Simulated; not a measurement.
The input:

```
crystal:
  lattice:
    - [5.8381158991, 0.0, 0.0]
    - [1.7622918142, 5.7141446254, 0.0]
    - [0.0, 0.0, 23.7311104342]
  atoms:
    - { symbol: Si, position: [0.9531078969, 0.5441626433, 0.358179615] }
    - { symbol: Ca, position: [0.083601569, 0.0066154531, 0.3666068909] }
    - { symbol: Ca, position: [0.4953798939, 0.3881336999, 0.3931995177] }
    - { symbol: Si, position: [0.625873566, 0.8505865098, 0.4016267935] }
    - { symbol: Si, position: [0.8127683845, 0.0090790276, 0.4782764108] }
    - { symbol: Ca, position: [0.9432620566, 0.4715318375, 0.4867036866] }
    - { symbol: Ca, position: [0.3550403815, 0.8530500843, 0.5132963134] }
    - { symbol: Si, position: [0.4855340536, 0.3155028942, 0.5217235892] }
    - { symbol: Si, position: [0.6724288721, 0.473995412, 0.5983732065] }
    - { symbol: Ca, position: [0.8029225442, 0.9364482218, 0.6068004823] }
    - { symbol: Ca, position: [0.2147008692, 0.3179664686, 0.6333931091] }
    - { symbol: Si, position: [0.3451945413, 0.7804192785, 0.641820385] }
basis:
  ecutwfc: 420
kpoints:
  mp_grid: { grid: [5, 5, 1] }
hamiltonian:
  xc: pbe
scf:
  occupations: { method: gaussian, width: 0.1 }
output:
  forces: true
  eigenvalues: true
relax:
  adjacent_minimum: "off"
  f_tol: 0.03
  max_steps: 70
  constraints: [{ sites: [0, 1, 2, 3, 4, 5] }]
efield:
  axis: 3
  dipole_correction: true
```

What does the potential across the slab give for the work function?

The work function is 3.49 eV at the right face and 3.68 eV at the left. The vacuum levels differ by 0.19 eV, so the slab carries a dipole along its normal. Atoms held fixed in the relaxation can make the faces differ, or add to their difference. The outermost atoms are 6.6 Å apart, which leaves 17.1 Å of vacuum in a cell 23.7 Å high.

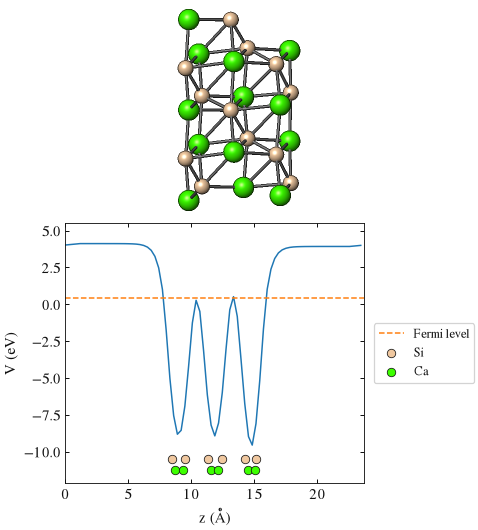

Plane-averaged electrostatic potential energy of an electron across the slab; circles at the bottom mark the heights of the atoms (positions after relaxation). The structure is drawn too.

Time and hardware: the PBE relaxation behind this (12 atoms in its input) took 4 min of wall time on one thread (processor not recorded). The program was a development build.
